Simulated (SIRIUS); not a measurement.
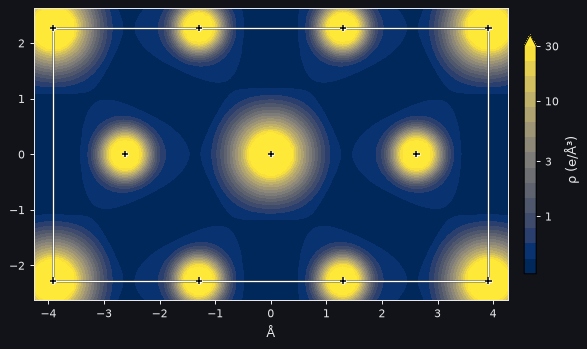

The total electron density on a plane through atoms (crosses mark nuclei in the plane).

Computed with Kohn-Sham DFT of a periodic cell, PBEsol, all-electron FP-LAPW (SIRIUS).

Candidates:
A. Al2Cu, a = 4.11 Å, b = 4.11 Å, c = 2.89 Å, α = 90.00°, β = 90.00°, γ = 90.00°. Space group P4/mmm; a cell that goes back to a database of computed crystals (as listed there, or changed since), not necessarily the ambient phase.
B. Si2W, a = 3.21 Å, b = 3.21 Å, c = 7.83 Å, α = 90.00°, β = 90.00°, γ = 90.00°. Space group I4/mmm.
C. NaBi, a = 3.41 Å, b = 3.41 Å, c = 4.87 Å, α = 90.00°, β = 90.00°, γ = 90.00°. Space group P4/mmm; a cell that goes back to a database of computed crystals (as listed there, or changed since), not necessarily the ambient phase.

Q: Which system is this?

A: Candidate B: Si2W on the (110) plane of the conventional cell, which holds W and Si. Si–W (2.62 Å): ρ is about 0.43 e/Å³ halfway.

Timing: 3 timed runs behind this (PBEsol single point; inputs of 2 to 3 atoms) took 1.7 to 7.6 min of wall time each, on one thread of various Arm Neoverse and Intel Xeon processors. The hosts were shared with other jobs.
